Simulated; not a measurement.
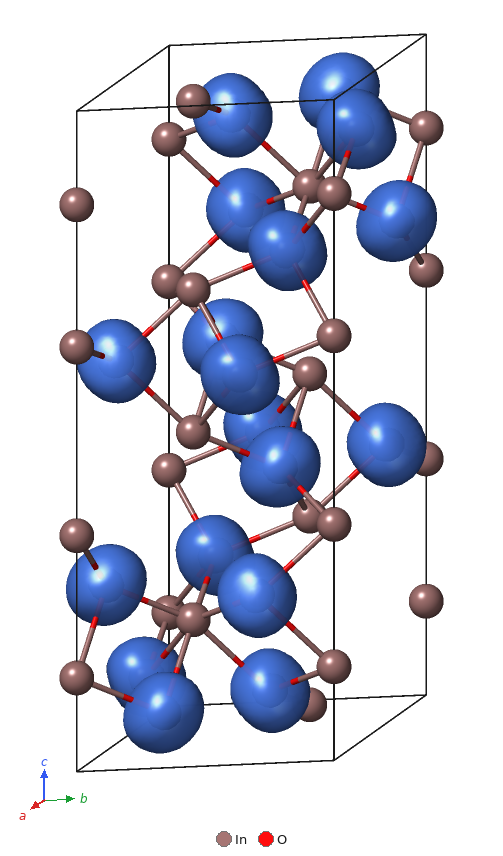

Figure. In2O3. Isosurface of the ELF at 0.7 (blue), seen slightly off an axis. Core shells and regions of very low density are left out. Sticks mark near contacts.

Space group R-3; not relaxed (largest force 0.6 eV/Å).

Theory: DFT LDA, scalar-relativistic, plane waves, PAW.

Core electrons are frozen (PAW), and the valence fields are smoothed inside the atomic spheres.

```xyz
30
Lattice="-2.7309 4.7300 0.0000 5.4618 0.0000 0.0000 0.0000 0.0000 -14.3721" Properties=species:S:1:pos:R:3 pbc="T T T"
In    0.0000    3.1534  -14.0276
In    0.0000    0.0000   -9.2370
In    2.7309    1.5767   -4.4463
In    0.0000    0.0000  -12.3320
In    2.7309    1.5767   -7.5414
In    0.0000    3.1534   -2.7507
In    0.0000    3.1534   -9.9258
In    0.0000    0.0000   -5.1352
In    2.7309    1.5767   -0.3445
In    2.7309    1.5767  -11.6215
In    0.0000    3.1534   -6.8308
In    0.0000    0.0000   -2.0401
O     1.6141    0.0547  -10.7278
O     4.3450    1.6314   -5.9371
O     1.6141    3.2081   -1.1465
O     4.6073    1.3705  -10.7278
O     1.8765    2.9472   -5.9371
O    -0.8545    4.5239   -1.1465
O     1.9712    3.3048  -10.7278
O     1.9712    0.1515   -5.9371
O    -0.7597    1.7281   -1.1465
O     1.1168    1.5219  -13.2257
O    -1.6141    3.0987   -8.4350
O     1.1167    4.6753   -3.6443
O     3.5854    0.2062  -13.2257
O     0.8544    1.7828   -8.4350
O    -1.8764    3.3595   -3.6443
O     3.4905    3.0019  -13.2257
O     0.7597    4.5786   -8.4350
O     0.7597    1.4253   -3.6443
```

Question: Describe the localisation domains.

Answer: At this value the surface marks out 18 regions wrapped around O (the valence shell of each), counted in one cell of 30 atoms. Regions shared between cells count once. Along the contacts the grid gives the following. In–O (2.09 Å): the ELF peaks at about 0.80 in the valence shell of O, 0.6 Å from its nucleus, and is about 0.20 at the midpoint; no localised pair shows between them. In–O (2.13 Å): the ELF peaks at about 0.80 in the valence shell of O, 0.6 Å from its nucleus, and is about 0.15 at the midpoint: no shared electron pair shows on this line.

Run time: the LDA single point behind this (10 atoms in its input) took 9.5 s of wall time on 2 threads of Arm Neoverse V2, with a peak memory of 0.5 GiB. Launch command: `dft run input.yaml --threads 2 --pin off --max-ram 5120MiB --backend cpu --events-out ev --progress --plain --runs-dir out`. The host was shared, and the program was a development build.
